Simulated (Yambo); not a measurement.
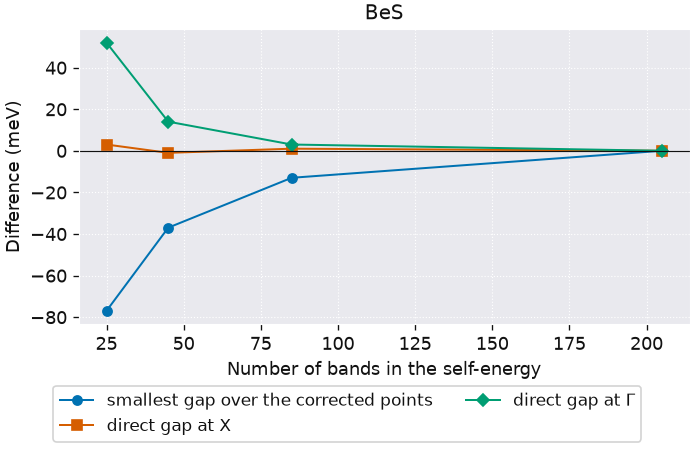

G0W0 gaps of zincblende BeS, space group F-43m (No. 216), 2 atoms in the primitive cell (cubic a = 4.850 Å) as the number of bands in the self-energy is raised, all else fixed. The plot shows differences from the last run. Method: PBE, PseudoDojo 0.4.1 SR PBE standard, no spin polarisation, no spin-orbit coupling, 8×8×8 k mesh, 1197 eV cutoff, fixed occupations (Yambo); in the last run, G0W0 with frequency dependence of W plasmon pole, bands in the response 205, bands in the self-energy 205, cutoff of the response matrix 6 Ry and cutoff of exchange and Vxc 88 Ry.

**How well are these gaps converged with the number of bands in the self-energy?**

The smallest gap over the corrected points starts −77 meV from the last run and still moves by 13 meV in the last step, from 85 to 205. The direct gap at X stays within 10 meV of the last run throughout. The direct gap at Γ starts +52 meV from the last run and still moves by 3 meV in the last step, from 85 to 205. This holds at the response cutoff of these runs; a larger one needs more bands.

| number of bands in the self-energy | smallest gap over the corrected points (eV) | direct gap at X (eV) | direct gap at Γ (eV) |
| --- | --- | --- | --- |
| 25 | 4.297 | 7.205 | 7.412 |
| 45 | 4.337 | 7.201 | 7.374 |
| 85 | 4.361 | 7.203 | 7.363 |
| 205 | 4.374 | 7.202 | 7.360 |

The settings that aren't varied aren't converged either.

Cost: 4 timed runs behind this (inputs of 2 atoms) took 43 s to 42 min of wall time each, on one thread of Arm Neoverse V2. The hosts were shared with other jobs, which can slow a run. The ground-state runs before Yambo's aren't counted.
